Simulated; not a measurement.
## Nudged elastic band of Ga6AsP4 (part 1 of 3)

Ga6AsP4 (defect cell, 11 atoms in the cell), computed with DFT PBE, scalar-relativistic, plane waves, PAW, no spin polarisation.

The structure derives from a Materials Project entry. It belongs to a series of runs on one base structure; here: climbing-image band for the jump of As by 3.88 A. Figures and captions count atoms from 1; the log counts them from 0 in places.

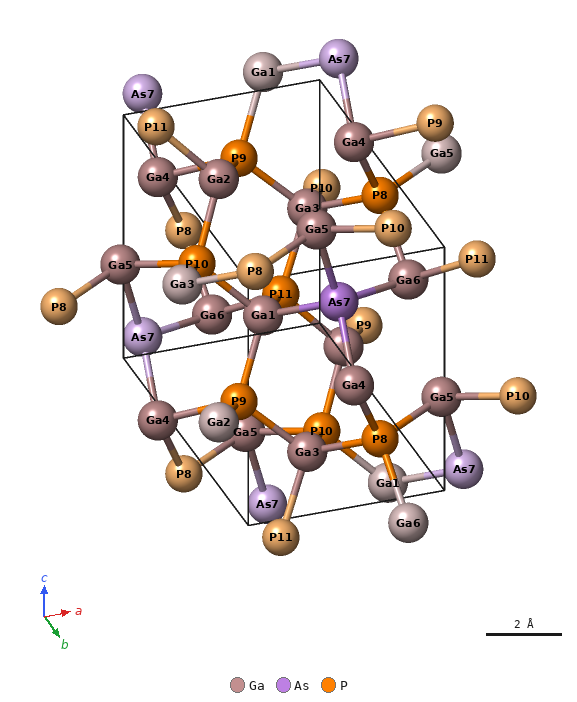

Fig. 1: The starting structure (ball-and-stick view of the cell of the calculation, seen at an oblique angle; neighbours outside the cell are drawn fainter; atoms are numbered from 1 in the order of the input).

The input:
```yaml
crystal:
  lattice:
    - [0.0, 0.0, 6.3938253771]
    - [-5.8216462079, -3.3611290053, 0.0]
    - [5.8216462079, -3.3611290053, 0.0]
  atoms:
    - { symbol: Ga, position: [0.4993750342, 0.3333333333, 0.3333333333] }
    - { symbol: Ga, position: [0.485695868, 1.0, 0.6666666667] }
    - { symbol: Ga, position: [0.5126296471, 0.6666666667, 0.0] }
    - { symbol: Ga, position: [0.9916947918, 0.2881247827, 0.9436764387] }
    - { symbol: Ga, position: [0.9916947918, 0.9888849893, 0.378541884] }
    - { symbol: Ga, position: [0.9916947918, 0.722990228, 0.6777816773] }
    - { symbol: As, position: [0.8847186247, 0.3333333333, 0.3333333333] }
    - { symbol: P, position: [0.8836327568, 0.6666666667, 0.0] }
    - { symbol: P, position: [0.3762713443, 0.3339223621, 0.9974938806] }
    - { symbol: P, position: [0.3762713443, 0.9969048518, 0.3327443045] }
    - { symbol: P, position: [0.3762713443, 0.669172786, 0.6697618148] }
basis:
  ecutwfc: 420
  xc_grid: 2
kpoints:
  mp_grid: { grid: [2, 3, 3], shift: [0.5, 0.0, 0.0] }
hamiltonian:
  xc: pbe
scf:
  occupations: { method: gaussian, width: 0.02 }
output:
  forces: true
neb:
  images: 5
  f_tol: 0.05
  max_iterations: 70
  order_check: false
  final_atoms:
    - { symbol: Ga, position: [0.4839727885, 0.3333333333, 0.3333333333] }
    - { symbol: Ga, position: [0.499501149, 1.0, 0.6666666667] }
    - { symbol: Ga, position: [0.5135428677, 0.6666666667, 0.0] }
    - { symbol: Ga, position: [0.9915412939, 0.3442084501, 1.056736179] }
    - { symbol: Ga, position: [0.9915412939, 1.0458610622, 0.3224582165] }
    - { symbol: Ga, position: [0.9915412939, 0.6099304877, 0.6208056045] }
    - { symbol: As, position: [0.8848209868, 0.0, 0.6666666667] }
    - { symbol: P, position: [0.8846691151, 0.6666666667, 0.0] }
    - { symbol: P, position: [0.3762731834, 0.3366150332, 1.0024866253] }
    - { symbol: P, position: [0.3762731834, 0.9992049255, 0.3300516335] }
    - { symbol: P, position: [0.3762731834, 0.6641800414, 0.6674617412] }
```

Hardware: 4 threads of Intel Xeon (Granite Rapids), 16 GiB of memory available, shared host.

Launch command:
```bash
dft run input.yaml --threads 4 --pin off --max-ram 8192MiB --backend cpu --events-out ev --progress --plain --runs-dir out
```

Output:
```
Warning: neb: disabling space-group detection — the band's intermediate images generally break the endpoint symmetry, so no spatial operation reduces the k-mesh or symmetrises the density, except that a semilocal band can use its path's symmetry ahead of convergence; time reversal is kept, so that k and −k are solved as one point where they differ and the mesh holds both, and exact exchange and, on two spinor components, a DFT+U term hold to it where the run has them: on two components no moment then forms, and a state that bears one, which a typed moment (crystal.atoms[].spin; refused beside efield: under a hybrid functional) reaches, can lie lower, under hf by electronvolts; crystal.symmetry.detect: false (a key that needs symmetry detection or time reversal refuses this as the deck is read) with time_reversal: false beside it drops time reversal too
Engine: dft, x86_64-unknown-linux-gnu
Pseudopotentials: kind: paw
Pseudopotential: Ga, paw, valence charge 13, recommended cutoff 420 eV (normal), Ga.paw
Pseudopotential: As, paw, valence charge 15, recommended cutoff 420 eV (normal), As.paw
Pseudopotential: P, paw, valence charge 5, recommended cutoff 420 eV (normal), P.paw
Functional definition: PBE
  parameter kappa = 0.804
  parameter beta = 0.06672455060314922
  exchange = pbe_x(kappa = kappa, mu = beta*pi^2/3)
  correlation = pbe_c(beta = beta)
parallel-image band execution: 4 concurrent image workers
NEB image 0
Crystal: 11 atoms, lattice volume = 250.220 Å³
Basis set: ecut = 420 eV, 4929 PW (Γ), exchange–correlation on 90×90×90 points (8 copies of the dense FFT grid, shifted against one another)
Bands: 68, of which v1, the nominal top of the filled ones, is band 57 counted from 1 (56 counted from 0)
Symmetry: 1 space group operations
k-points: 9 of 18 (time reversal used)
Non-local potential: Ga, projectors of the file, l = 0: 2, l = 1: 2, l = 2: 3, l = 3: 1
Non-local potential: As, projectors of the file, l = 0: 2, l = 1: 2, l = 2: 3, l = 3: 1
Non-local potential: P, projectors of the file, l = 0: 2, l = 1: 2, l = 2: 2
PAW form: soft (Blöchl's): semilocal exchange-correlation on the pseudo side does not see the compensation charge
PAW one-centre angular grid: Ga, 590 points (default); XC on 64 Gauss nodes
PAW one-centre angular grid: As, 590 points (default); XC on 64 Gauss nodes
PAW one-centre angular grid: P, 110 points (default); XC on 64 Gauss nodes
Initial density: superposition of atomic densities (neutral atoms: chi_scale 0, normalization atom), corrected by the library's trained network
Initial wavefunctions: pseudopotential atomic-orbital guess
Functional: x = pbe(κ = 0.804, μ = 0.2195149727645171), c = pbe(β = 0.06672455060314922)
SCF iter   1: F=—  HF=-30578.836354 eV  |F-HF|=—  |Δ(HF+E_count)|=         —  Δρ=2.71e-3  dr2=3.05e-2  ethr=1.77e-3  ⟨swp⟩=7.8  Hψ=2530  notcnv=0
preconditioner: auto → LDOS  [insulator: Δε(μ)=0.507 eV  Ē_g=13.637 eV  σ=0.020 eV  W_gap=0.73  n_scr=70 (ndim 8)  ℏωp=23.8 eV  f_vac=0.027  D(μ)=29.90/eV (n_scr^D=404)  ε∞_Penn≈4.1  β→1.0]
SCF iter   2: F=—  HF=-30578.828119 eV  |F-HF|=—  |Δ(HF+E_count)|=   8.23e-3  Δρ=2.21e-3  dr2=1.70e-2  ethr=2.70e-5  ⟨swp⟩=3.0  Hψ=1268  notcnv=0  defer=48
SCF iter   3: F=—  HF=-30578.826218 eV  |F-HF|=—  |Δ(HF+E_count)|=   1.90e-3  Δρ=1.41e-3  dr2=1.24e-2  ethr=1.51e-5  ⟨swp⟩=2.0  Hψ=1083  notcnv=0  defer=48
SCF iter   4: F=—  HF=-30578.824866 eV  |F-HF|=—  |Δ(HF+E_count)|=   1.35e-3  Δρ=1.15e-3  dr2=9.45e-3  ethr=1.10e-5  ⟨swp⟩=2.0  Hψ=709  notcnv=0  defer=48
SCF iter   5: F=—  HF=-30578.823714 eV  |F-HF|=—  |Δ(HF+E_count)|=   1.15e-3  Δρ=8.24e-4  dr2=5.21e-3  ethr=8.36e-6  ⟨swp⟩=1.9  Hψ=575  notcnv=0  defer=48
SCF iter   6: F=—  HF=-30578.822495 eV  |F-HF|=—  |Δ(HF+E_count)|=   1.22e-3  Δρ=3.77e-4  dr2=1.35e-3  ethr=4.61e-6  ⟨swp⟩=2.0  Hψ=1039  notcnv=0  defer=48
SCF iter   7: F=—  HF=-30578.822341 eV  |F-HF|=—  |Δ(HF+E_count)|=   1.54e-4  Δρ=3.20e-4  dr2=4.74e-4  ethr=1.19e-6  ⟨swp⟩=2.0  Hψ=1029  notcnv=0  defer=48
SCF iter   8: F=—  HF=-30578.822232 eV  |F-HF|=—  |Δ(HF+E_count)|=   1.09e-4  Δρ=1.64e-4  dr2=1.93e-4  ethr=4.19e-7  ⟨swp⟩=2.0  Hψ=1024  notcnv=0  defer=48
SCF iter   9: F=—  HF=-30578.822216 eV  |F-HF|=—  |Δ(HF+E_count)|=   1.66e-5  Δρ=9.59e-5  dr2=6.46e-5  ethr=1.70e-7  ⟨swp⟩=2.0  Hψ=1029  notcnv=0  defer=48
SCF iter  10: F=—  HF=-30578.822171 eV  |F-HF|=—  |Δ(HF+E_count)|=   4.43e-5  Δρ=6.26e-5  dr2=3.11e-5  ethr=5.71e-8  ⟨swp⟩=2.0  Hψ=1069  notcnv=0  defer=48
SCF iter  11: F=—  HF=-30578.822170 eV  |F-HF|=—  |Δ(HF+E_count)|=   1.29e-6  Δρ=4.72e-5  dr2=2.00e-5  ethr=2.76e-8  ⟨swp⟩=2.0  Hψ=1074  notcnv=0  defer=48
SCF iter  12: F=—  HF=-30578.822167 eV  |F-HF|=—  |Δ(HF+E_count)|=   3.01e-6  Δρ=3.69e-5  dr2=9.47e-6  ethr=1.77e-8  ⟨swp⟩=2.0  Hψ=1072  notcnv=0  defer=48
SCF iter  13: F=—  HF=-30578.822165 eV  |F-HF|=—  |Δ(HF+E_count)|=   2.00e-6  Δρ=2.17e-5  dr2=2.78e-6  ethr=8.38e-9  ⟨swp⟩=2.0  Hψ=1027  notcnv=0  defer=48
SCF iter  14: F=—  HF=-30578.822165 eV  |F-HF|=—  |Δ(HF+E_count)|=   3.61e-8  Δρ=9.99e-6  dr2=5.88e-7  ethr=2.46e-9  ⟨swp⟩=2.9  Hψ=1068  notcnv=0  defer=48
SCF iter  15: F=—  HF=-30578.822165 eV  |F-HF|=—  |Δ(HF+E_count)|=   2.13e-8  Δρ=6.64e-6  dr2=3.05e-7  ethr=5.20e-10  ⟨swp⟩=2.0  Hψ=984  notcnv=0  defer=48
SCF iter  16: F=—  HF=-30578.822165 eV  |F-HF|=—  |Δ(HF+E_count)|=   3.81e-8  Δρ=4.00e-6  dr2=1.14e-7  ethr=2.70e-10  ⟨swp⟩=2.0  Hψ=987  notcnv=0  defer=48
SCF iter  17: F=-30578.822165 eV  HF=-30578.822165 eV  |F-HF|=4.83e-8  |Δ(HF+E_count)|=   1.54e-8  Δρ=2.68e-6  dr2=6.00e-8  ethr=8.85e-11  ⟨swp⟩=4.0  Hψ=2086  notcnv=0
SCF 1 converged in 17 iterations: F = -30578.822165 eV  dr2 = 6.00e-8
  greatest PAW one-centre occupation: 0.999 electrons in one spin orbital (limit 2), on the As atom at site 6 (counted from 0), in its partial waves of l = 2
NSCF: frozen V_eff on 9 k-points
NEB image 6
SCF iter   1: F=—  HF=-30578.836530 eV  |F-HF|=—  |Δ(HF+E_count)|=         —  Δρ=2.70e-3  dr2=3.03e-2  ethr=1.77e-3  ⟨swp⟩=7.7  Hψ=2524  notcnv=0
preconditioner: auto → LDOS  [insulator: Δε(μ)=0.521 eV  Ē_g=13.637 eV  σ=0.020 eV  W_gap=0.72  n_scr=70 (ndim 8)  ℏωp=23.8 eV  f_vac=0.027  D(μ)=29.88/eV (n_scr^D=404)  ε∞_Penn≈4.1  β→1.0]
SCF iter   2: F=—  HF=-30578.828100 eV  |F-HF|=—  |Δ(HF+E_count)|=   8.43e-3  Δρ=2.20e-3  dr2=1.67e-2  ethr=2.68e-5  ⟨swp⟩=3.0  Hψ=1265  notcnv=0  defer=48
SCF iter   3: F=—  HF=-30578.826227 eV  |F-HF|=—  |Δ(HF+E_count)|=   1.87e-3  Δρ=1.40e-3  dr2=1.22e-2  ethr=1.47e-5  ⟨swp⟩=2.0  Hψ=1083  notcnv=0  defer=48
SCF iter   4: F=—  HF=-30578.824900 eV  |F-HF|=—  |Δ(HF+E_count)|=   1.33e-3  Δρ=1.14e-3  dr2=9.26e-3  ethr=1.08e-5  ⟨swp⟩=2.0  Hψ=815  notcnv=0  defer=48
SCF iter   5: F=—  HF=-30578.823787 eV  |F-HF|=—  |Δ(HF+E_count)|=   1.11e-3  Δρ=8.21e-4  dr2=5.17e-3  ethr=8.20e-6  ⟨swp⟩=1.8  Hψ=574  notcnv=0  defer=48
SCF iter   6: F=—  HF=-30578.822573 eV  |F-HF|=—  |Δ(HF+E_count)|=   1.21e-3  Δρ=3.74e-4  dr2=1.33e-3  ethr=4.57e-6  ⟨swp⟩=2.0  Hψ=1039  notcnv=0  defer=48
SCF iter   7: F=—  HF=-30578.822425 eV  |F-HF|=—  |Δ(HF+E_count)|=   1.48e-4  Δρ=3.16e-4  dr2=4.62e-4  ethr=1.18e-6  ⟨swp⟩=2.0  Hψ=1029  notcnv=0  defer=48
SCF iter   8: F=—  HF=-30578.822313 eV  |F-HF|=—  |Δ(HF+E_count)|=   1.13e-4  Δρ=1.63e-4  dr2=1.90e-4  ethr=4.09e-7  ⟨swp⟩=2.0  Hψ=1021  notcnv=0  defer=48
SCF iter   9: F=—  HF=-30578.822301 eV  |F-HF|=—  |Δ(HF+E_count)|=   1.11e-5  Δρ=9.53e-5  dr2=6.42e-5  ethr=1.68e-7  ⟨swp⟩=2.0  Hψ=1029  notcnv=0  defer=48
SCF iter  10: F=—  HF=-30578.822259 eV  |F-HF|=—  |Δ(HF+E_count)|=   4.29e-5  Δρ=6.26e-5  dr2=3.15e-5  ethr=5.68e-8  ⟨swp⟩=2.0  Hψ=1068  notcnv=0  defer=48
SCF iter  11: F=—  HF=-30578.822257 eV  |F-HF|=—  |Δ(HF+E_count)|=   1.46e-6  Δρ=4.74e-5  dr2=2.03e-5  ethr=2.79e-8  ⟨swp⟩=2.0  Hψ=1074  notcnv=0  defer=48
SCF iter  12: F=—  HF=-30578.822254 eV  |F-HF|=—  |Δ(HF+E_count)|=   3.08e-6  Δρ=3.69e-5  dr2=9.49e-6  ethr=1.80e-8  ⟨swp⟩=2.0  Hψ=1071  notcnv=0  defer=48
SCF iter  13: F=—  HF=-30578.822252 eV  |F-HF|=—  |Δ(HF+E_count)|=   2.04e-6  Δρ=2.16e-5  dr2=2.72e-6  ethr=8.40e-9  ⟨swp⟩=2.0  Hψ=1027  notcnv=0  defer=48
SCF iter  14: F=—  HF=-30578.822252 eV  |F-HF|=—  |Δ(HF+E_count)|=   6.26e-8  Δρ=9.85e-6  dr2=5.59e-7  ethr=2.40e-9  ⟨swp⟩=2.0  Hψ=984  notcnv=0  defer=48
SCF iter  15: F=—  HF=-30578.822252 eV  |F-HF|=—  |Δ(HF+E_count)|=   3.52e-8  Δρ=6.49e-6  dr2=2.94e-7  ethr=4.95e-10  ⟨swp⟩=2.0  Hψ=984  notcnv=0  defer=48
SCF iter  16: F=—  HF=-30578.822252 eV  |F-HF|=—  |Δ(HF+E_count)|=   3.02e-8  Δρ=4.00e-6  dr2=1.16e-7  ethr=2.60e-10  ⟨swp⟩=2.0  Hψ=982  notcnv=0  defer=48
SCF iter  17: F=-30578.822252 eV  HF=-30578.822252 eV  |F-HF|=4.80e-8  |Δ(HF+E_count)|=   1.53e-8  Δρ=2.64e-6  dr2=5.87e-8  ethr=8.85e-11  ⟨swp⟩=4.0  Hψ=2085  notcnv=0
SCF 2 converged in 17 iterations: F = -30578.822252 eV  dr2 = 5.87e-8
[... from here on the iterations of each SCF are left out, up to the last one ...]
NSCF: frozen V_eff on 9 k-points
NEB end point (image 0): max|allowed force component| = 1.959e-2 eV/Å (the criterion of neb.relax_end_points is 1.000e-2)
NEB end point (image 6): max|allowed force component| = 9.743e-3 eV/Å (the criterion of neb.relax_end_points is 1.000e-2)
NEB image 1
preconditioner: auto → LDOS  [insulator: Δε(μ)=0.110 eV  Ē_g=13.648 eV  σ=0.020 eV  W_gap=0.50  n_scr=70 (ndim 8)  ℏωp=23.8 eV  f_vac=0.025  D(μ)=6.27/eV (n_scr^D=40)  ε∞_Penn≈4.0  β→1.0]
SCF 3 converged in 10 iterations: F = -30576.373799 eV  dr2 = 2.38e-8
NEB image 2
preconditioner: auto → LDOS  [metal: Δε(μ)=0.015 eV  Ē_g=13.897 eV  σ=0.020 eV  W_gap=0.39  n_scr=70 (ndim 8)  ℏωp=23.8 eV  f_vac=0.023  D(μ)=16.31/eV (n_scr^D=162)  β→1.0]
SCF 4 converged in 18 iterations: F = -30559.202928 eV  dr2 = 5.35e-8
NEB image 3
preconditioner: auto → LDOS  [metal: Δε(μ)=0.024 eV  Ē_g=13.965 eV  σ=0.020 eV  W_gap=0.49  n_scr=70 (ndim 8)  ℏωp=23.8 eV  f_vac=0.078  D(μ)=14.17/eV (n_scr^D=144)  β→1.0]
SCF 5 converged in 22 iterations: F = -30532.040727 eV  dr2 = 7.42e-8
NEB image 4
preconditioner: auto → LDOS  [metal: Δε(μ)=0.017 eV  Ē_g=13.897 eV  σ=0.020 eV  W_gap=0.44  n_scr=70 (ndim 8)  ℏωp=23.8 eV  f_vac=0.023  D(μ)=15.89/eV (n_scr^D=162)  β→1.0]
SCF 6 converged in 18 iterations: F = -30559.228531 eV  dr2 = 5.28e-8
NEB image 5
preconditioner: auto → LDOS  [insulator: Δε(μ)=0.109 eV  Ē_g=13.648 eV  σ=0.020 eV  W_gap=0.50  n_scr=70 (ndim 8)  ℏωp=23.8 eV  f_vac=0.025  D(μ)=6.27/eV (n_scr^D=40)  ε∞_Penn≈4.0  β→1.0]
SCF 7 converged in 10 iterations: F = -30576.379506 eV  dr2 = 2.43e-8
NEB iter   1: max|band force component| = 1.641e2 eV/Å  barrier→ = 46.7814 eV  barrier← = 46.7815 eV  Δτ_max = 0.1956 Å  (112 SCF iters)
NEB image 1
Initial density: handed on by an earlier stage of this run
Initial wavefunctions: those handed on with the density
preconditioner: auto → LDOS  [insulator: Δε(μ)=0.091 eV  Ē_g=13.654 eV  σ=0.020 eV  W_gap=0.52  n_scr=70 (ndim 8)  ℏωp=23.8 eV  f_vac=0.023  D(μ)=7.00/eV (n_scr^D=58)  ε∞_Penn≈4.0  β→1.0]
SCF 8 converged in 12 iterations: F = -30578.007399 eV  dr2 = 1.46e-8
NEB image 2
preconditioner: auto → LDOS  [insulator: Δε(μ)=0.053 eV  Ē_g=13.708 eV  σ=0.020 eV  W_gap=0.65  n_scr=70 (ndim 8)  ℏωp=23.8 eV  f_vac=0.023  D(μ)=9.55/eV (n_scr^D=70)  ε∞_Penn≈4.0  β→1.0]
SCF 9 converged in 13 iterations: F = -30572.888453 eV  dr2 = 9.12e-8
```
